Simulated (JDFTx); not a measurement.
Wannier calculation, with input and output: Co

System: Co (P-1, 1 atom in the cell).
Method: Kohn-Sham DFT of a periodic cell, LDA, PseudoDojo-SR-LDA-0.4.1-stringent, no spin polarisation (JDFTx 1.7.0 (patched build)).

The structure derives from a Materials Project entry. The run did not end well.

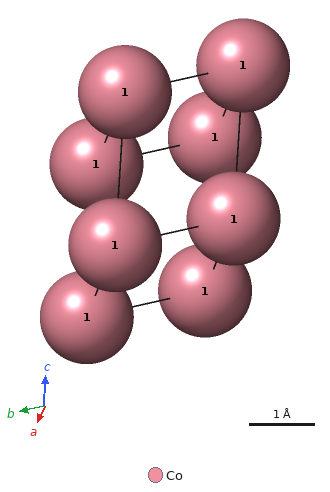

**Figure 1.** The structure (spheres-only view of the cell of the calculation, seen at an oblique angle; atoms are numbered from 1 in the order of the input). An atom can appear more than once, as a periodic image.

**Input**
```
lattice \
   -2.6731583879     2.7268375324     2.6669130320 \
    2.6322175659    -2.5986137000     2.5923683442 \
    2.6307963407     2.6508716005    -2.5971924559
coords-type Cartesian
ion Co     0.0000000000     0.0000000000     0.0000000000 1

ion-species pseudo/Co.upf
elec-cutoff 52
elec-ex-corr lda-PW
kpoint-folding 5 5 5
elec-smearing Fermi 0.0018374661
elec-n-bands 25
forces-output-coords Cartesian

wannier-initial-state run.$VAR
wannier-dump-name wannier.$VAR
wannier localizationMeasure FiniteDifference addAtomicOrbitals yes ignorePtillGroup 12 projectionThresholds 0.1 0.9 saveWfnsRealSpace no
wannier-minimize nIterations 1000 energyDiffThreshold 1e-6
```

Launched with:
```bash
wannier -c 1 -i wannier.in -o wannier.out
```

**The program's output**
```
*************** JDFTx 1.7.0 (patched build) ***************

Input parsed successfully to the following command list (including defaults):
[... the input with its defaults ...]

---------- Setting up symmetries ----------

Found 2 point-group symmetries of the bravais lattice
Found 2 space-group symmetries with basis
Applied RMS atom displacement 0 bohrs to make symmetries exact.

---------- Initializing the Grid ----------
R =
[     -2.67316      2.72684      2.66691  ]
[      2.63222     -2.59861      2.59237  ]
[       2.6308      2.65087     -2.59719  ]
unit cell volume = 74.4083
G =
[ -0.0103809      1.195    1.18212  ]
[    1.15317 -0.00619789    1.17794  ]
[    1.16649    1.20414 -0.0195165  ]
Minimum fftbox size, Smin = [  32  32  32  ]
Chosen fftbox size, S = [  32  32  32  ]

---------- Exchange Correlation functional ----------
Initalized Slater LDA exchange.
Initalized Perdew-Wang LDA correlation.

---------- Setting up pseudopotentials ----------
Width of ionic core gaussian charges (only for fluid interactions / plotting) set to 0

Reading pseudopotential file 'pseudo/Co.upf':
  'Co' pseudopotential, 'SLA  PW   NOGX NOGC' functional
  Generated using ONCVPSP code by D. R. Hamann
  17 valence electrons, 4 orbitals, 6 projectors, 1001 radial grid points, with lMax = 2
    3S    l: 0   occupation:  2.0   eigenvalue: -3.743756
    3P    l: 1   occupation:  6.0   eigenvalue: -2.407651
    3D    l: 2   occupation:  7.0   eigenvalue: -0.310943
    4S    l: 0   occupation:  2.0   eigenvalue: -0.208504
  Core radius for overlap checks: 1.51 bohrs.

Initialized 1 species with 1 total atoms.

Folded 1 k-points by 5x5x5 to 125 k-points.

---------- Setting up k-points, bands, fillings ----------
Reduced to 63 k-points under symmetry.
Computing the number of bands and number of electrons
Reading initial fillings from 'run.fillings'.
nElectrons:  17.000000   nBands: 25   nStates: 63

----- Setting up reduced wavefunction bases (one per k-point) -----
average nbasis = 1332.552 , ideal nbasis = 1332.663

---------- Setting up ewald sum ----------
Optimum gaussian width for ewald sums = 1.655791 bohr.
Real space sum over 2197 unit cells with max indices [  6  6  6  ]
Reciprocal space sum over 2197 terms with max indices [  6  6  6  ]

---------- Allocating electronic variables ----------
Reading eigenvalues from 'run.eigenvals'.
Initializing wave functions:  reading from 'run.wfns'

----- Initializing Supercell corresponding to k-point mesh -----
Lattice vector linear combinations in supercell:
[   5   0   0  ]
[   0   5   0  ]
[   0   0   5  ]
Supercell lattice vectors:
[  -13.3658  13.6342  13.3346  ]
[  13.1611  -12.9931  12.9618  ]
[  13.154  13.2544  -12.986  ]

---------- Initializing Wannier Function solver ----------

Adding atomic orbitals as trial orbitals (ignoring semicore orbitals):
  Added 6 orbitals each for 1 Co atoms.
  Ignored 1 semicore bands overall.
  Ignored 3 outer-p bands overall.

---------- Initializing supercell grid for Wannier functions ----------
Setting up finite difference formula on k-mesh ... found a 12 neighbour formula.
nbasis = 2221 for k = [   0.000   0.000   0.000  ]

Computing initial overlaps ... done.
WannierMinimize: Iter:   0  Omega:  1.811634061427739e+01  |grad|_K:  2.625e-01
WannierMinimize: Iter:   1  Omega:  1.810009637433184e+01  |grad|_K:  2.444e-01  alpha:  2.444e-01  linmin: -9.979e-01
WannierMinimize: Iter:   2  Omega:  1.807958967777012e+01  |grad|_K:  2.663e-01  alpha:  6.922e-02  linmin: -8.232e-01
WannierMinimize: Iter:   3  Omega:  1.807784657549544e+01  |grad|_K:  5.975e+00  alpha:  1.054e-02  linmin:  5.871e-02
WannierMinimize: Iter:   4  Omega:  1.807784657549547e+01  |grad|_K:  5.975e+00  alpha:  1.365e-01
WannierMinimize: Ended unconverged: the gradient foretells a decrease by 1.8e+01. (Stopping)

Optimum spread:
	Omega:  1.807784657549554e+01
	OmegaI: 1.663386514885925e+01

Centers in cartesian coords:
	[ -1.81982e-07 -1.45318e-09 1.85226e-07 ] spread: 8.06642 bohr^2
	[ 3.3309e-11 -5.51764e-12 8.42252e-11 ] spread: 1.92481 bohr^2
	[ -3.7786e-11 1.51416e-11 2.04468e-12 ] spread: 1.90352 bohr^2
	[ 8.82556e-12 -9.6524e-12 -6.52586e-12 ] spread: 2.11348 bohr^2
	[ -3.66331e-10 1.18475e-11 3.33583e-10 ] spread: 1.9432 bohr^2
	[ -2.70424e-11 -2.78468e-11 2.60311e-11 ] spread: 2.12641 bohr^2
Dumping 'wannier.mlwfH' ... done. Relative discarded imaginary part: 2.179578e-05
Done!
```

**Outcome**

| quantity | value |
| --- | --- |
| outcome | not converged |
| space group (tolerance 0.01 Å) | P-1 (2) |
| hardware | 1 thread of Arm Neoverse V2, 24 GiB of memory available, shared host |
| wall time | 1.2 s |
| peak memory | 0.07 GiB |

The run did not converge. Its last values aren't those of a finished run. Further notes kept with the run: WannierMinimize: none of the convergence criteria satisfied. Points of doubt noted for this run: coarse mesh; may be a local minimum.
